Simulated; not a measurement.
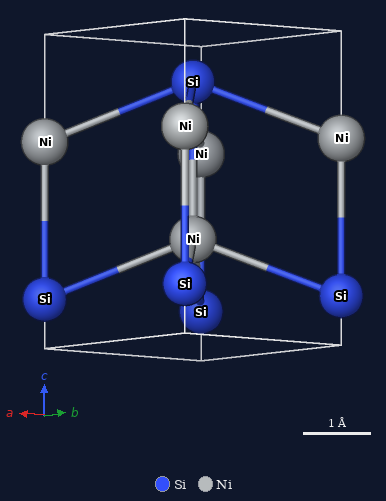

Lattice vibrations of a crystal of SiNi, at the zone centre. A ball-and-stick model of the cell of the calculation, seen from a free direction.

Method: DFT PBE, scalar-relativistic, plane waves, PAW. Set-up: plane-wave cutoff 420 eV; k-point mesh 14 × 12 × 10; occupations fermi dirac; smearing width 0.15 eV; no spin polarisation.

The frequencies depend somewhat on the k-mesh and the smearing.

List the optical modes.

The calculation's cell holds 4 atoms, so there are 9 optical modes, in 9 levels. The optical modes span 2B₂g + 2B₃g + B₃u + 2A_g + B₂u + B₁u. No level is unstable.

```
level  symmetry  frequency (cm⁻¹)         activity
    1       B₂g               174     Raman-active
    2       B₃g               186     Raman-active
    3       B₃u               240  infrared-active
    4       A_g               242     Raman-active
    5       B₂u               256  infrared-active
    6       B₂g               270     Raman-active
    7       B₃g               306     Raman-active
    8       B₁u               368  infrared-active
    9       A_g               400     Raman-active
```

In this calculation the crystal has no gap, so free carriers would screen its infrared response.

The modes drawn as arrows, 6 of the levels:

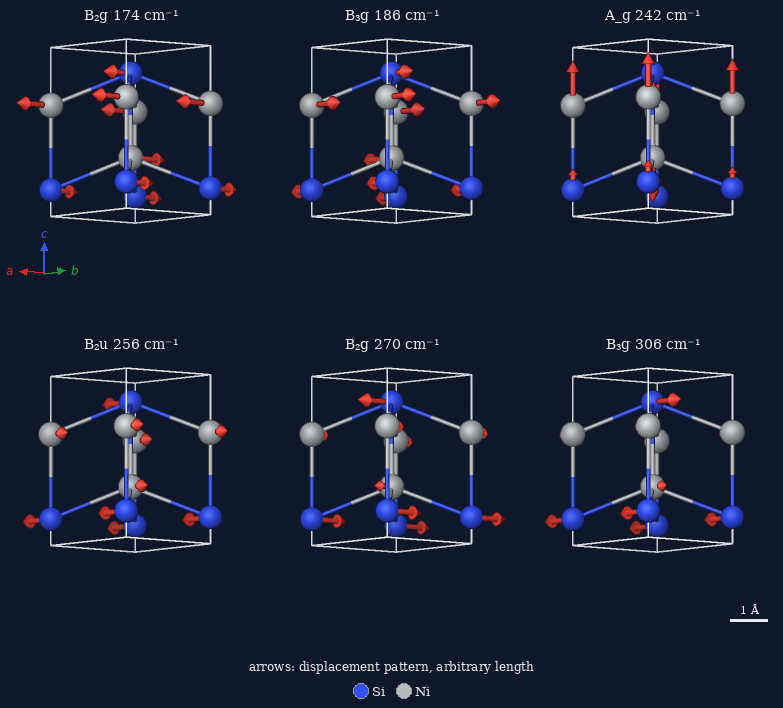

Limits of the set-up: an element that often carries a moment was run without spin polarisation.

A run of the PBE phonon calculation behind this took 2.3 min on 2 threads of Arm Neoverse V1, with a peak memory of 1.6 GiB. Launch command: `dft run input.yaml --threads 2 --pin off --max-ram 7168MiB --backend cpu --events-out ev --progress --plain --runs-dir out`. The host was shared, so the time is rough. The program was a development build.
